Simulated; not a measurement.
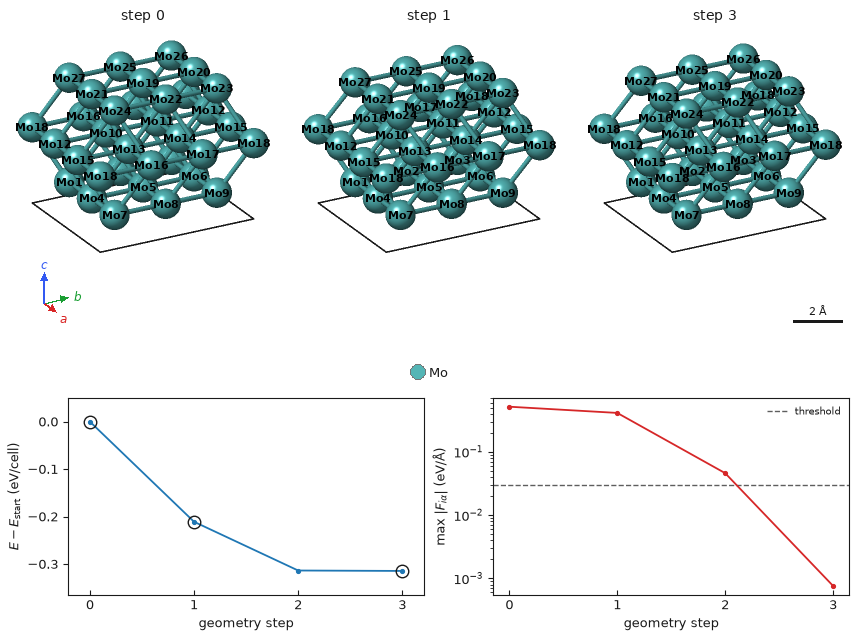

Frames of a constrained relaxation of a slab of composition Mo (cut from the Im-3m phase), marked on the history of the run. Style: ball-and-stick. Shown: the cell of the calculation, outlined in the plane, without the vacuum, slightly off an axis.

Case: clean slab, lower planes held. The slab is the (1 1 0) face of Mo. 9 atoms are held fixed.

Theory: DFT PBE+D3(BJ), scalar-relativistic, plane waves, PAW. (plane-wave cutoff 420 eV; k-point mesh 3 × 3 × 1; occupations gaussian; smearing width 0.1 eV; no spin polarisation; dipole correction; atoms relaxed in a fixed cell; force threshold 0.03 eV/Å; at most 70 steps)

What happens along the run?

Answer. The energy falls by 0.315 eV per cell of the calculation in 3 geometry steps. The largest force component goes from 0.52 to 0.00076 eV/Å. The largest moves, 0.13 Å, are those of 9 atoms (Mo19, Mo20, Mo21, Mo22 and others). Mo24 goes along the normal (−c). The lattice vectors keep their values. Some distances before and after: Mo10–Mo19 2.711 → 2.658 Å. Cost: 37 s on 8 threads of Intel(R) Xeon(R) Platinum 8559C (Emerald Rapids) (shared host), peak memory 4.7 GiB. From step 0 to 1: Mo atoms move most (0.20 Å), energy −0.211 eV per cell of the calculation. From step 1 to 3: Mo atoms move most (0.07 Å), energy −0.104 eV per cell of the calculation.

| step | E − E(0), meV/atom | largest force component, eV/Å |
| --- | --- | --- |
| 0 | 0.00 | 0.5167 |
| 1 | -7.81 | 0.4121 |
| 2 | -11.62 | 0.0461 |
| 3 | -11.65 | 0.0008 |
